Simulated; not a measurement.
## HfS: molecular dynamics (part 3 of 3)

The same run, continued: HfS (18 atoms in the cell); DFT PBE, scalar-relativistic, plane waves, PAW, no spin polarisation; cutoff 420 eV, 2×2×2 k-mesh, Fermi–Dirac smearing of 0.0689 eV. The structure derives from a Materials Project entry. Some settings of this run were made unusual or wrong on purpose.

Geometry of the input (Å; fractional positions):
```
5.1114  2.9511  3.4519
-5.1114  2.9511  3.4519
0.0000  -5.9022  3.4519
Hf 1.0000  0.6667  0.3333
Hf 1.0000  0.0000  0.0000
Hf 0.3333  0.3333  0.3333
Hf -0.0000  0.3333  0.6667
Hf 0.3333  0.6667  0.0000
Hf 0.6667  -0.0000  0.3333
Hf 0.3333  -0.0000  0.6667
Hf 0.6667  0.3333  0.0000
Hf 0.6667  0.6667  0.6667
S  0.3889  0.3889  0.7222
S  0.3889  0.7222  0.3889
S  0.7222  0.0556  0.7222
S  0.3889  0.0556  0.0556
S  0.7222  0.3889  0.3889
S  0.0556  0.7222  0.7222
S  0.7222  0.7222  0.0556
S  0.0556  0.0556  0.3889
S  0.0556  0.3889  0.0556
```

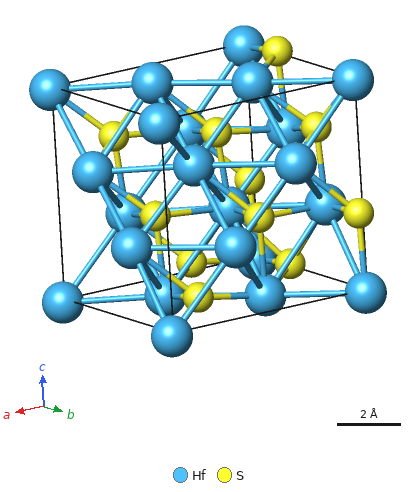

The geometry at step 15 of the log (ball-and-stick view of the cell of the calculation, seen at an oblique angle).

## Trajectory as extended XYZ, continued
```
18
Lattice="5.1233 2.9579 3.4599 -5.1233 2.9579 3.4599 0.0000 -5.9158 3.4599" Properties=species:S:1:pos:R:3:forces:R:3 step=10 time_fs=120.0 energy=-149635.89911 temperature=512.3 pressure_GPa=0.77
Hf    1.5838    2.8673    6.9122    1.3204   1.1557   0.2902
Hf    5.1223    3.0960    3.4661    0.1956  -0.9581   0.1436
Hf    0.0034    0.0316    3.3287    1.0880  -0.5544   0.5769
Hf   -1.6935   -2.9212    3.4566   -0.2869  -0.7799  -0.6683
Hf   -1.6648    3.0143    3.4100   -0.2410  -0.5602   0.8092
Hf    3.3758   -0.0536    3.3424    0.1125   0.3042   0.8868
Hf    1.7357   -2.8820    3.5663   -0.1215  -0.2127  -2.8962
Hf    1.6859    3.0575    3.4598   -0.2903  -0.7101   0.2720
Hf    0.0111   -0.0864    6.9467    0.2290   1.1045  -0.4711
S    -0.0009   -1.9649    5.1358   -0.0788   0.4069   0.3812
S    -1.4919    0.8575    5.0747   -2.4516   1.3376   0.9473
S     3.3967   -2.1008    5.2521    0.5821   1.8779  -0.4988
S     1.7002    1.1418    1.6560    0.2951  -1.5967   0.8479
S     1.6588    1.0670    5.1423    0.4667  -1.1218  -0.1344
S    -3.3377   -1.9693    5.1214   -0.8247   0.1472   0.9811
S     0.0272    4.0601    5.3096   -0.5192  -0.8718  -0.8090
S    -0.0801   -1.9568    1.6480    0.4013  -0.1472   0.2616
S    -1.7797    0.9024    1.8264    0.1234   1.1789  -0.9200
18
Lattice="5.1240 2.9584 3.4605 -5.1240 2.9584 3.4605 0.0000 -5.9167 3.4605" Properties=species:S:1:pos:R:3:forces:R:3 step=11 time_fs=132.0 energy=-149636.02713 temperature=636.6 pressure_GPa=0.66
Hf    1.5765    2.8641    6.9457    1.2180   1.1388  -0.1476
Hf    5.1264    3.1152    3.4799    0.6353  -1.6569   0.2801
Hf    0.0069   -0.0017    3.3252    0.1027  -0.0446   0.9047
Hf   -1.7126   -2.8883    3.4247   -0.0780  -1.0700  -0.1447
Hf   -1.6706    3.0203    3.4044   -0.3000  -0.7282   0.7325
Hf    3.3684   -0.0345    3.3475    0.2245  -0.1276   0.9601
Hf    1.7057   -2.8738    3.5698    0.5041  -0.7699  -2.0228
Hf    1.6729    3.0449    3.4690   -0.0353  -0.5499  -0.4111
Hf    0.0154   -0.0884    6.9385   -0.0999   1.2233  -0.3047
S     0.0182   -1.8932    5.1237   -0.3269  -0.4358   0.4944
S    -1.5768    0.8108    5.1183   -1.7576   1.5405   0.4024
S     3.4865   -2.0699    5.3166   -1.0028   1.4785  -1.4568
S     1.6859    1.0488    1.7400    0.5181  -0.1140  -0.3278
S     1.6083    1.0916    5.1153    0.7285  -1.2595   0.2196
S    -3.3625   -2.0213    5.1029   -0.6557   0.4966   1.1563
S     0.0391    4.0113    5.2498   -0.7613  -0.4106  -0.1342
S    -0.1204   -1.9790    1.6591    0.7592   0.1547  -0.0157
S    -1.7906    0.9088    1.7753    0.3271   1.1346  -0.1844
18
Lattice="5.1244 2.9586 3.4607 -5.1244 2.9586 3.4607 0.0000 -5.9172 3.4607" Properties=species:S:1:pos:R:3:forces:R:3 step=12 time_fs=144.0 energy=-149636.03872 temperature=568.4 pressure_GPa=0.75
Hf    1.5893    2.8626    6.9698    0.8314   1.1864  -0.4584
Hf    5.1341    3.1137    3.4885    0.5996  -1.6925  -0.1417
Hf    0.0018   -0.0401    3.3396   -0.6014   0.8858   1.1411
Hf   -1.7282   -2.8763    3.3930    0.0535  -0.6830   0.4744
Hf   -1.6770    3.0133    3.3867   -0.3735  -0.6211   0.7596
Hf    3.3595   -0.0223    3.3585    0.4856  -0.3568   1.2026
Hf    1.6902   -2.8671    3.5510    0.4481  -1.0184  -1.2661
Hf    1.6664    3.0284    3.4627    0.3339  -0.2749  -0.7637
Hf    0.0165   -0.0786    6.9261   -0.6373   1.1916  -0.0105
S     0.0403   -1.8118    5.1252   -0.4735  -1.5209   0.4871
S    -1.7272    0.8107    5.1385   -0.2255   1.4372   0.1822
S     3.5100   -1.9702    5.3205   -1.2165   0.3935  -1.5656
S     1.6804    0.9680    1.8241    0.5092   0.9145  -1.4452
S     1.5849    1.1284    5.1309    0.7785  -1.5953   0.1537
S    -3.4081   -2.0614    5.1017   -0.2142   0.7039   1.0570
S     0.0399    3.9060    5.2093   -0.9202   0.6210   0.0627
S    -0.1263   -1.9393    1.6748    0.8032  -0.2431  -0.3531
S    -1.7348    0.9714    1.6962   -0.1808   0.6720   0.4838
18
Lattice="5.1244 2.9586 3.4607 -5.1244 2.9586 3.4607 0.0000 -5.9172 3.4607" Properties=species:S:1:pos:R:3:forces:R:3 step=13 time_fs=156.0 energy=-149636.00626 temperature=664.2 pressure_GPa=1.00
Hf    1.6213    2.8680    6.9872    0.2541   1.1802  -0.8649
Hf    5.1546    3.0924    3.4792    0.1468  -1.3862  -0.2805
Hf   -0.0120   -0.0837    3.3605   -0.6304   1.7340   0.8602
Hf   -1.7293   -2.8668    3.3754    0.1591  -0.3423   0.6994
Hf   -1.6723    3.0041    3.3668   -0.4991  -0.4262   0.9296
Hf    3.3558   -0.0251    3.3761    0.3144  -0.1968   0.9980
Hf    1.6754   -2.8706    3.5098    0.3995  -0.9768  -0.6157
Hf    1.6736    3.0101    3.4645    0.4994  -0.0678  -0.7256
Hf    0.0172   -0.0490    6.9105   -0.9119   0.6945   0.2103
S     0.0495   -1.8069    5.1252   -0.4737  -1.6752   0.7158
S    -1.8446    0.8677    5.1405    1.2102   1.1062   0.1826
S     3.5409   -1.8968    5.2932   -1.3414  -0.4658  -1.3411
S     1.6605    0.9726    1.8465    0.5793   0.8330  -1.4793
S     1.5927    1.1235    5.2122    0.6954  -1.5088  -0.7104
S    -3.4261   -2.0709    5.1276    0.0073   0.7887   0.7038
S     0.0050    3.8086    5.1879   -0.5047   1.3702   0.0731
S    -0.1066   -1.9169    1.6390    0.5300  -0.4107  -0.0311
S    -1.6882    1.0626    1.6462   -0.4344  -0.2503   0.6758
18
Lattice="5.1225 2.9575 3.4595 -5.1225 2.9575 3.4595 0.0000 -5.9150 3.4595" Properties=species:S:1:pos:R:3:forces:R:3 step=14 time_fs=168.0 energy=-149636.20977 temperature=808.8 pressure_GPa=1.09
Hf    1.6703    2.8822    6.9993    0.0857   0.9499  -1.4565
Hf    5.1791    3.0695    3.4494   -0.6628  -1.2344   0.0093
Hf   -0.0432   -0.1174    3.3815   -0.2950   1.8590   0.4388
Hf   -1.7286   -2.8566    3.3732    0.4124  -0.5459   0.6344
Hf   -1.6619    3.0019    3.3657   -0.7849  -0.4196   0.9256
Hf    3.3647   -0.0275    3.3979   -0.1753   0.1991   0.6032
Hf    1.6620   -2.8902    3.4694    0.3290  -0.7270  -0.1361
Hf    1.6897    2.9856    3.4675    0.2492  -0.0891  -0.5481
Hf    0.0027   -0.0124    6.8989   -0.7987   0.0638   0.3346
S     0.0164   -1.8712    5.1413   -0.1068  -0.8790   0.6045
S    -1.8861    0.9910    5.1806    1.6836   0.0895  -0.2097
S     3.5346   -1.9059    5.2495   -1.2582  -0.4228  -0.8371
S     1.6170    0.9887    1.8166    0.9015   0.4974  -0.8258
S     1.6356    1.0502    5.2878    0.2634  -0.5602  -1.5748
S    -3.4229   -2.0398    5.1864    0.0930   0.7249  -0.0282
S    -0.0351    3.7874    5.1527    0.2365   1.4343   0.3651
S    -0.0566   -1.9546    1.5683    0.0177   0.1373   0.9063
S    -1.6964    1.1226    1.6118   -0.1903  -1.0773   0.7943
18
Lattice="5.1203 2.9562 3.4579 -5.1203 2.9562 3.4579 0.0000 -5.9124 3.4579" Properties=species:S:1:pos:R:3:forces:R:3 step=15 time_fs=180.0 energy=-149636.31027 temperature=800.1 pressure_GPa=1.11
Hf    1.7218    2.9006    7.0008    0.3832   0.5628  -1.6353
Hf    5.1824    3.0459    3.3997   -1.2896  -1.1466   0.6015
Hf   -0.0871   -0.1338    3.4025    0.3027   1.6388   0.3626
Hf   -1.7150   -2.8712    3.3734    0.4349  -0.7070   0.7731
Hf   -1.6558    3.0117    3.3817   -1.0363  -0.6661   1.0217
Hf    3.3762   -0.0284    3.4106   -0.2921   1.2342   0.9915
Hf    1.6565   -2.9125    3.4398    0.2270  -0.2709   0.1967
Hf    1.7045    2.9565    3.4737   -0.0766  -0.0346  -0.4160
Hf   -0.0187    0.0002    6.9027   -0.2889  -0.0042   0.1657
S    -0.0235   -1.9555    5.1999    0.4339   0.1471  -0.1965
S    -1.8336    1.1391    5.2641    1.0356  -1.8860  -1.3622
S     3.4555   -1.9422    5.1921   -0.5906  -0.1644  -0.1699
S     1.5791    1.0048    1.7784    1.0391   0.1157  -0.2784
S     1.6862    0.9819    5.2880   -0.3479   0.1440  -1.4781
S    -3.4100   -1.9992    5.2627    0.2253   0.5739  -1.0959
S    -0.0397    3.8414    5.1421    0.5617   1.0303   0.5171
S     0.0269   -1.9813    1.5385   -0.7725   0.4479   1.3918
S    -1.7218    1.1003    1.6357    0.0513  -1.0149   0.6107
18
Lattice="5.1173 2.9545 3.4559 -5.1173 2.9545 3.4559 0.0000 -5.9090 3.4559" Properties=species:S:1:pos:R:3:forces:R:3 step=16 time_fs=192.0 energy=-149636.15912 temperature=659.5 pressure_GPa=1.39
Hf    1.7643    2.9045    6.9987    0.3172   0.3451  -1.6596
Hf    5.1617    3.0288    3.3779   -1.1448  -0.7713   0.7446
Hf   -0.1172   -0.1553    3.4016    0.8475   1.6022   0.5921
Hf   -1.6704   -2.9078    3.3906   -0.1587  -0.4833   0.4795
Hf   -1.6592    3.0110    3.4037   -0.9455  -0.7459   1.3024
Hf    3.3812   -0.0209    3.4137   -0.1180   2.1301   1.4111
Hf    1.6722   -2.9273    3.4050   -0.0277   0.1557   0.6798
Hf    1.7135    2.9332    3.4771   -0.2153   0.2990  -0.1922
Hf   -0.0320    0.0126    6.9102    0.3601   0.0486  -0.1180
S    -0.0396   -2.0002    5.2597    0.7648   0.6482  -0.8666
S    -1.7373    1.2018    5.3199    0.3195  -2.9525  -2.3599
S     3.3757   -1.9664    5.1228    0.1378   0.0539   0.6325
S     1.5488    1.0443    1.7587    1.1727  -0.4930  -0.1103
S     1.7149    0.9524    5.2341   -0.4744   0.2107  -0.6496
S    -3.3708   -1.9567    5.3059   -0.0673   0.0058  -1.6250
S    -0.0189    3.9430    5.1522    0.4273   0.0797   0.3848
S     0.0898   -1.9861    1.5506   -1.2511   0.4363   1.2310
S    -1.7282    1.0442    1.6992    0.0560  -0.5693   0.1236
18
Lattice="5.1123 2.9516 3.4525 -5.1123 2.9516 3.4525 0.0000 -5.9032 3.4525" Properties=species:S:1:pos:R:3:forces:R:3 step=17 time_fs=204.0 energy=-149636.15767 temperature=498.2 pressure_GPa=1.67
Hf    1.7900    2.8994    6.9830   -0.1738   0.3860  -1.4337
Hf    5.1317    3.0339    3.3720   -0.7308  -0.5453   0.7970
Hf   -0.1236   -0.1864    3.3932    1.1207   1.7503   0.8608
Hf   -1.6220   -2.9448    3.4211   -0.9391  -0.2299  -0.0635
Hf   -1.6711    2.9920    3.4221   -0.5936  -0.5909   1.3865
Hf    3.3778    0.0028    3.4137   -0.0729   1.3309   0.6691
Hf    1.6971   -2.9305    3.3722   -0.6281   0.2006   1.1117
Hf    1.7137    2.9270    3.4846   -0.2783   0.5360  -0.1363
Hf   -0.0330    0.0314    6.9137    0.7643  -0.0897  -0.2162
S    -0.0506   -1.9974    5.2732    0.8731   0.5157  -0.7617
S    -1.6739    1.1288    5.3153   -0.0757  -1.6039  -2.1098
S     3.3060   -1.9980    5.0503    0.7801   0.5181   1.4500
S     1.5301    1.0459    1.7669    1.3341  -0.6335  -0.2139
S     1.6913    0.9452    5.1894   -0.0756   0.1176  -0.0789
S    -3.3343   -1.9105    5.3165   -0.3564  -0.7895  -1.7809
S    -0.0047    4.0466    5.1696    0.2470  -1.1120   0.1003
S     0.0692   -2.0044    1.5807   -0.8615   0.3684   0.7198
S    -1.6934    0.9934    1.7483   -0.3334  -0.1290  -0.3005
18
Lattice="5.1070 2.9485 3.4489 -5.1070 2.9485 3.4489 0.0000 -5.8970 3.4489" Properties=species:S:1:pos:R:3:forces:R:3 step=18 time_fs=216.0 energy=-149636.26351 temperature=537.2 pressure_GPa=2.02
Hf    1.7976    2.8919    6.9481   -0.8887   0.3127  -0.6980
Hf    5.1022    3.0521    3.3547   -0.4985  -0.7031   1.2512
Hf   -0.1131   -0.2071    3.4097    1.2478   2.0039   0.7770
Hf   -1.5914   -2.9623    3.4362   -1.6386  -0.3723  -0.1419
Hf   -1.6808    2.9692    3.4396   -0.2084  -0.3501   1.1334
Hf    3.3557    0.0332    3.4174    0.2985   0.0041  -0.0402
Hf    1.7103   -2.9107    3.3536   -1.0936  -0.5209   1.1037
Hf    1.7037    2.9250    3.5056   -0.1416   0.5612  -0.4753
Hf   -0.0255    0.0450    6.9181    0.7866  -0.4563  -0.1905
S    -0.0447   -1.9994    5.2226    0.7504   0.2146   0.1589
S    -1.6681    1.0068    5.2679   -0.0364   0.1279  -1.3880
S     3.2617   -2.0201    5.0338    1.2176   0.8617   1.6444
S     1.5660    1.0048    1.7868    0.9340  -0.3195  -0.5058
S     1.6653    0.9477    5.1464    0.0892  -0.0167   0.4109
S    -3.3398   -1.9209    5.3070   -0.1934  -0.6474  -1.7124
S     0.0471    4.0567    5.2044   -0.2446  -1.3144  -0.2465
S    -0.0108   -2.0110    1.6410    0.1079   0.2010  -0.1222
S    -1.6650    0.9426    1.8158   -0.4882   0.4133  -0.9588
18
Lattice="5.1030 2.9462 3.4463 -5.1030 2.9462 3.4463 0.0000 -5.8925 3.4463" Properties=species:S:1:pos:R:3:forces:R:3 step=19 time_fs=228.0 energy=-149636.23120 temperature=555.2 pressure_GPa=2.54
Hf    1.8042    2.8842    6.9093   -1.5677  -0.0541   0.1727
Hf    5.0708    3.0821    3.3402   -0.1977  -1.4268   1.6824
Hf   -0.1025   -0.2087    3.4313    1.2881   2.1837   0.5220
Hf   -1.5803   -2.9701    3.4413   -1.9892  -0.5422   0.0707
Hf   -1.6956    2.9499    3.4637    0.0470  -0.1033   0.5563
Hf    3.3339    0.0628    3.4275    1.0204  -0.9960  -0.0305
Hf    1.6995   -2.8854    3.3491   -0.5803  -1.2863   0.9971
Hf    1.6835    2.9279    3.5245    0.3552   0.2118  -0.9094
Hf   -0.0131    0.0548    6.9176    0.4416  -0.9801  -0.1722
S     0.0058   -2.0175    5.1693    0.1716   0.0563   0.9578
S    -1.6826    0.9169    5.1906    0.1224   0.9809  -0.3359
S     3.2895   -2.0214    5.0819    0.6919   0.8131   0.8773
S     1.6277    0.9505    1.8438    0.0262   0.2253  -1.2501
S     1.6588    0.9378    5.1373    0.0852   0.0066   0.6086
S    -3.3900   -1.9829    5.2609    0.4911   0.2179  -1.1640
S     0.1127    3.9588    5.2171   -1.1446  -0.0857  -0.1091
S    -0.0622   -1.9901    1.7029    0.6638   0.0060  -0.9604
S    -1.6856    0.9191    1.8638    0.0751   0.7729  -1.5132
18
Lattice="5.1002 2.9446 3.4444 -5.1002 2.9446 3.4444 0.0000 -5.8893 3.4444" Properties=species:S:1:pos:R:3:forces:R:3 step=20 time_fs=240.0 energy=-149635.94359 temperature=574.2 pressure_GPa=3.31
Hf    1.8164    2.8843    6.8678   -1.9208  -0.0840   0.8428
Hf    5.0427    3.1068    3.3276    0.4774  -2.0322   2.1684
Hf   -0.0969   -0.1915    3.4563    1.2039   1.8160   0.2660
Hf   -1.5876   -2.9670    3.4492   -1.7791  -0.3735   0.2996
Hf   -1.7180    2.9292    3.4910    0.1093   0.1525  -0.1679
Hf    3.3290    0.0774    3.4354    1.2086  -1.3668   0.4731
Hf    1.6703   -2.8590    3.3581    0.1343  -1.7068   0.8575
Hf    1.6634    2.9394    3.5368    0.9956  -0.4561  -1.0953
Hf   -0.0131    0.0586    6.9081   -0.1369  -1.5284  -0.1948
S     0.0876   -2.0520    5.1839   -0.8639   0.4362   0.7581
S    -1.7160    0.8979    5.1708    0.3408   1.0204   0.0216
S     3.3767   -1.9847    5.1340   -0.6661   0.5811  -0.0638
S     1.6799    0.9035    1.8880   -0.8831   0.8438  -1.7780
S     1.6280    0.9312    5.2084    0.5752   0.0626  -0.2897
S    -3.4594   -2.0152    5.1675    1.3803   0.6878  -0.0649
S     0.1123    3.8704    5.2083   -1.5355   0.8799   0.1677
S    -0.0926   -1.9846    1.7079    0.9438   0.2627  -0.8669
S    -1.6941    0.9278    1.8443    0.4162   0.8045  -1.3335
```

## Outcome

| quantity | value |
| --- | --- |
| outcome | finished |
| mean temperature over the second half | 620 K |
| trajectory | 20 steps, 240 fs |
| ensemble | npt_langevin |
| temperature in the input | 800.0 K |
| time step | 12.0 fs |
| space group of the start (tolerance 0.01 Å) | P-6m2 (187) |
| electrons treated | 288 |
| potential energy (free energy of the electrons) (last step) | −149635.9434 eV |
| Fermi energy (last step) | 18.343 eV |
| pressure (without the kinetic term) (last step) | 2.86 GPa |
| largest force (length of the vector) (last step) | 3.010 eV/Å |
| wall time | 3.3 min (CPU time 13 min) |
| peak memory | 1.4 GiB |

Some settings of this run were drawn to be unusual or wrong. It finished; results that depend on the unusual settings are not reference values. The program warns: the SCF threshold is looser than advised for the printed stress. So short a trajectory is not equilibrated. The logged temperature at the start can lie below the typed one, since it is counted over all degrees of freedom.

Hardware: 4 threads of Arm Neoverse V1. The host was shared with other jobs. The program was a development build.
